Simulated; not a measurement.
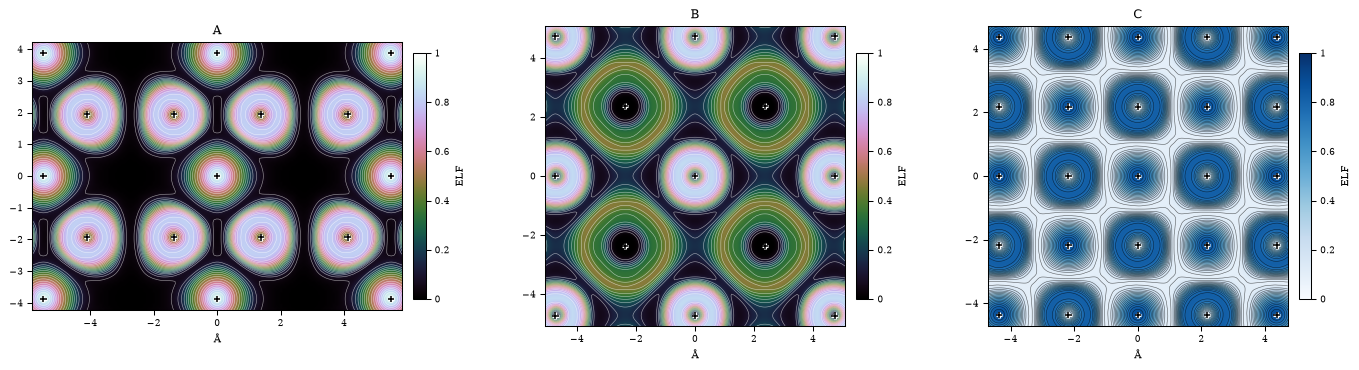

The ELF of 3 systems, each on a plane through atoms (crosses mark nuclei in the plane).

The calculation used DFT PBE, scalar-relativistic, plane waves, PAW.

System 1: CdF$_{2}$, the (011) plane of the conventional cell. Space group Fm-3m; started from the CdF2 prototype.

System 2: FeO, the (100) plane of the conventional cell. Space group Fm-3m; started from the FeO prototype; changed on purpose from its base cell (volume × 1.040); computed pressure about −7 GPa in this cell; spin-polarised.

System 3: GdSn$_{3}$, the (001) plane of the cell of the magnetic structure. Space group Pm-3m; started from the AuCu3 prototype; spin-polarised.

```
CELL_PARAMETERS angstrom
4.73235 0.00000 0.00000
0.00000 4.73235 0.00000
0.00000 0.00000 9.46470
ATOMIC_POSITIONS crystal
Gd 0.00000 0.00000 0.00000
Sn 0.00000 0.50000 0.25000
Sn 0.50000 0.50000 0.00000
Sn 0.50000 0.00000 0.25000
Gd 0.00000 0.00000 0.50000
Sn 0.00000 0.50000 0.75000
Sn 0.50000 0.50000 0.50000
Sn 0.50000 0.00000 0.75000
```

Q: Match each panel to its system.

A: Panel A is system 1, CdF$_{2}$: the plane holds Cd and F. Cd–F (2.37 Å): the ELF is about 0.05 at the midpoint: no shared electron pair shows on this line. Panel B is system 3, GdSn$_{3}$: the plane holds Gd and Sn. Gd–Sn (3.35 Å): the ELF is about 0.25 at the midpoint and 0.10 at its lowest between the atoms: no localised pair shows between them. Panel C is system 2, FeO: the plane holds Fe and O. Fe–O (2.18 Å): the ELF peaks at about 0.80 in the valence shell of O, 0.6 Å from its nucleus, and is about 0.15 at the midpoint: no localised pair shows between them.

Cost: 3 timed runs behind this (inputs of 2 to 8 atoms) needed 2.2 s to 4.7 min of wall time each, on 2 to 4 threads of AMD EPYC 9R45 (Zen 5) or Arm Neoverse V2. Launch command of the longest: `dft run input.yaml --threads 2 --pin off --max-ram 2662MiB --backend cpu --events-out ev --progress --plain --runs-dir out`. The hosts were shared, so the times are rough. The program was a development build.
